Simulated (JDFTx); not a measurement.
**Energy of K along an even scaling of the cell**

System: K (Im-3m, 1 atom in the cell).
Method: Kohn-Sham DFT of a periodic cell, PBE, PseudoDojo-SR-PBE-0.5-standard, no spin polarisation (JDFTx 1.7.0 (patched build)).

The 7 runs differ only in the geometry, by an even scaling of the cell at fixed fractional positions. The structure derives from a Materials Project entry.

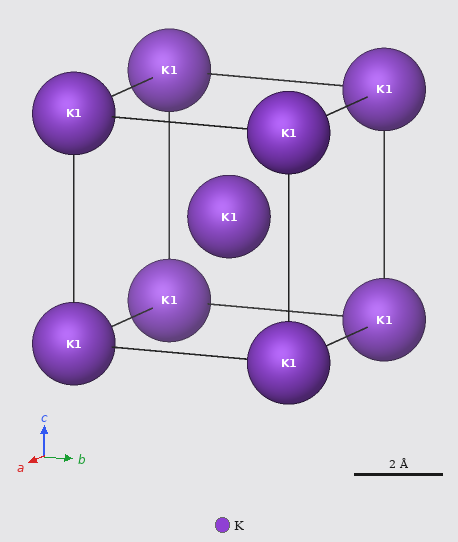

Figure 1. The structure of run 4 (spheres-only view of the cell 2 times as large as that of the calculation, set on its symmetry axes, seen slightly off an axis; atoms are numbered from 1 in the order of the input).

## Input of run 4
```
lattice \
   -5.0976468017     5.0976468017     5.0976468017 \
    5.0976468017    -5.0976468017     5.0976468017 \
    5.0976468017     5.0976468017    -5.0976468017
coords-type Lattice
ion K      0.0000000000     0.0000000000     0.0000000000 1

ion-species pseudo/K.upf
elec-cutoff 37
elec-ex-corr gga-PBE
kpoint-folding 7 7 7
elec-smearing Fermi 0.0018374661
elec-n-bands 10
electronic-SCF nIterations 100 energyDiffThreshold 1e-08
electronic-minimize nIterations 30 energyDiffThreshold 1e-7
forces-output-coords Cartesian

dump-name run.$VAR
dump End Ecomponents EigStats BandEigs Kpoints Forces Stress
```

Command:
```bash
jdftx -c 1 -i K.in -o K.out
```

Lattice vectors (Å) and fractional positions of run 4:
```
  -2.697559    2.697559    2.697559
   2.697559   -2.697559    2.697559
   2.697559    2.697559   -2.697559
K   0.000000  0.000000  0.000000
```

Run 5 differs from it as follows:
```diff
-   -5.0976468017     5.0976468017     5.0976468017 \
-    5.0976468017    -5.0976468017     5.0976468017 \
-    5.0976468017     5.0976468017    -5.0976468017
+   -5.1314070360     5.1314070360     5.1314070360 \
+    5.1314070360    -5.1314070360     5.1314070360 \
+    5.1314070360     5.1314070360    -5.1314070360
```

## Results, with one run withheld

```tsv
run	volume per atom (Å³)	free energy per atom, from the lowest run given (meV)	pressure (GPa)
1	73.807	0.00	−0.01
2	75.378	0.43	−0.08
3	76.948	1.52	−0.15
4	78.519	3.22	−0.21
5	80.089	?	?
6	81.659	8.21	−0.31
7	83.230	11.39	−0.35
```

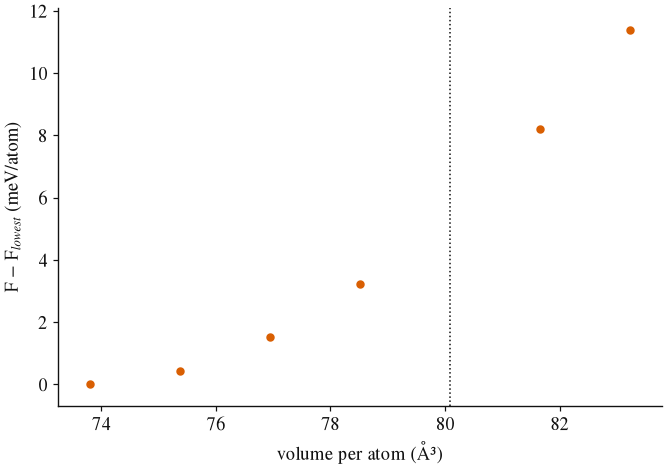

Figure 2. Free energy per atom of the runs given; the dotted line marks run 5.

Fit the runs given and predict run 5.

A cubic polynomial in V^(−2/3) (the Birch–Murnaghan form), fitted to the 6 runs given, misses them by under 0.01 meV per atom. With x = V^(−2/3) − 0.05471 Å⁻², it reads F = 2.7657 − 2525.8 x + 5.779e+05 x² − 6.9675e+05 x³ (meV per atom). At run 5 it gives 5.47 meV per atom, and the run itself gives 5.47. The slope of the fit gives a pressure −dF/dV of −0.26 GPa there, and the run prints −0.26 GPa. The fit has no minimum inside this range.

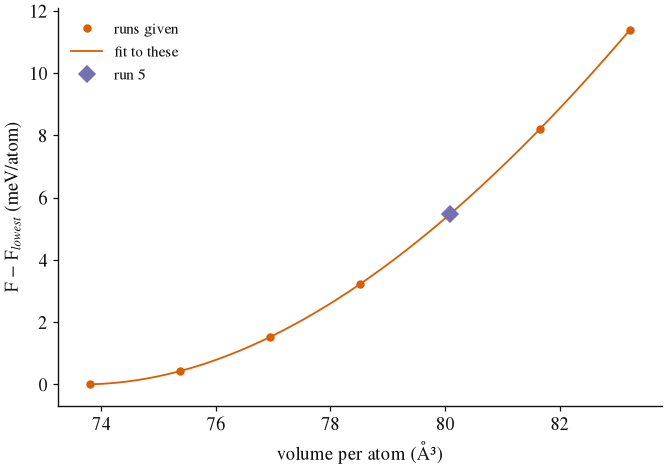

Figure 3. The fit and the withheld run.

## Some lines of the output (run 5)
```
[...]
unit cell volume = 540.467
     Etot =      -28.3945623495494033
        F =      -28.3948280814925091
	HOMO-LUMO gap: +0.007099
	Optical gap  : +0.047507 at state 3 ( [ +0.000000 +0.000000 +0.428571 ] spin 0 )
```

Notes on the run: WARNING: large normalization error in atomic orbital 2s (integral: 0.980832).

Run times: 7 timed runs behind this (PBE equation of state) took 22 to 32 s of wall time each (median 31 s), on one thread of Intel Xeon Platinum 8488C (Sapphire Rapids). The hosts were shared with other jobs.
